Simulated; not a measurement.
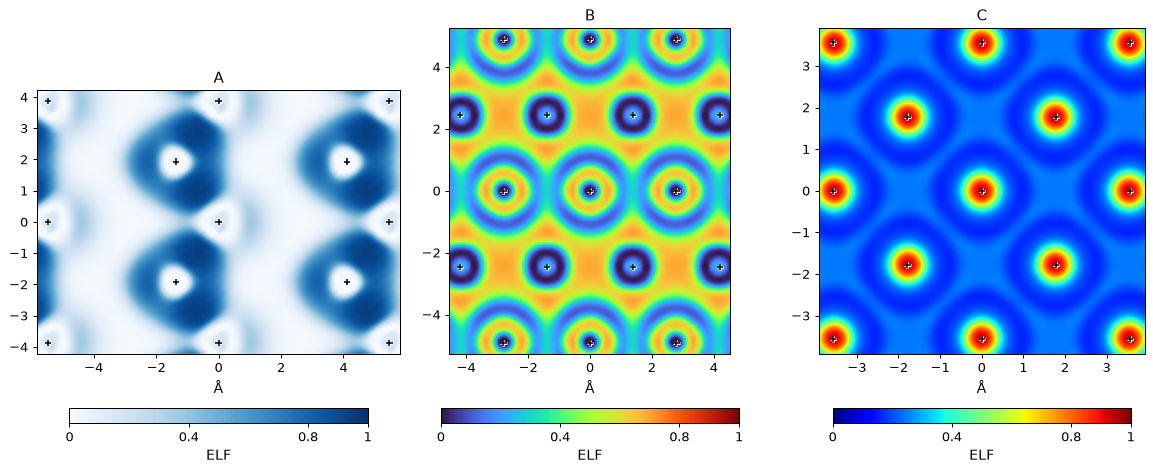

The ELF of 3 systems, each on a plane through atoms (crosses mark nuclei in the plane).

Computed with an electronic-structure code, DFT PBEsol, scalar-relativistic, plane waves, PAW.

System 1: Cu, the (010) plane of the conventional cell. Space group Fm-3m; a cell that goes back to a database of computed crystals (as listed there, or changed since), not necessarily the ambient phase; computed without spin polarisation.

```yaml
crystal:
  lattice:
    - [3.56341, 0.00000, 0.00000]
    - [0.00000, 3.56341, 0.00000]
    - [0.00000, 0.00000, 3.56341]
  atoms:
    - { symbol: Cu, position: [0.00000, 0.00000, 0.00000] }
    - { symbol: Cu, position: [0.50000, 0.50000, 0.00000] }
    - { symbol: Cu, position: [0.50000, 0.00000, 0.50000] }
    - { symbol: Cu, position: [0.00000, 0.50000, 0.50000] }
```

System 2: AlP, the (110) plane of the conventional cell. Space group F-43m.

```cif
data_structure
_symmetry_space_group_name_H-M 'P 1'
_symmetry_Int_Tables_number 1
_cell_length_a 5.4703
_cell_length_b 5.4703
_cell_length_c 5.4703
_cell_angle_alpha 90.000
_cell_angle_beta 90.000
_cell_angle_gamma 90.000
_cell_volume 163.70
loop_
_atom_site_label
_atom_site_type_symbol
_atom_site_fract_x
_atom_site_fract_y
_atom_site_fract_z
_atom_site_occupancy
Al1 Al 0.50000 0.50000 0.00000 1
Al2 Al 0.00000 0.50000 0.50000 1
Al3 Al 0.00000 0.00000 0.00000 1
Al4 Al 0.50000 0.00000 0.50000 1
P1 P 0.75000 0.75000 0.25000 1
P2 P 0.25000 0.75000 0.75000 1
P3 P 0.25000 0.25000 0.25000 1
P4 P 0.75000 0.25000 0.75000 1
```

System 3: TiAl, the (101) plane of the conventional cell. Space group P4/mmm; a cell that goes back to a database of computed crystals (as listed there, or changed since), not necessarily the ambient phase; computed without spin polarisation.

```
Ti Al
1.0
     2.79464    0.00000    0.00000
     0.00000    2.79464    0.00000
     0.00000    0.00000    4.04114
Ti Al
1 1
Direct
  0.50000 0.50000 0.50000
  0.00000 0.00000 0.00000
```

> Match each panel to its system.

Panel A is system 2, AlP: the plane holds Al and P. Al–P (2.37 Å): the ELF peaks at about 0.95 between the atoms; localised, covalent bonding. Panel B is system 3, TiAl: the plane holds Ti and Al. Ti–Ti (2.79 Å): the ELF is about 0.30 at the midpoint. Panel C is system 1, Cu: the plane holds Cu. Cu–Cu (2.52 Å): the ELF is about 0.20 at the midpoint: no shared electron pair shows on this line.

Run times: 3 timed runs behind this (PBEsol cell relaxation) needed 11 to 20 s of wall time each, on one thread of various Arm Neoverse and Intel Xeon processors. Launch command of the longest: `dft run input.yaml --threads 1 --pin off --max-ram 2560MiB --backend cpu --events-out ev --progress --plain --runs-dir out`. The hosts were shared, so the times are rough. The program was a development build.
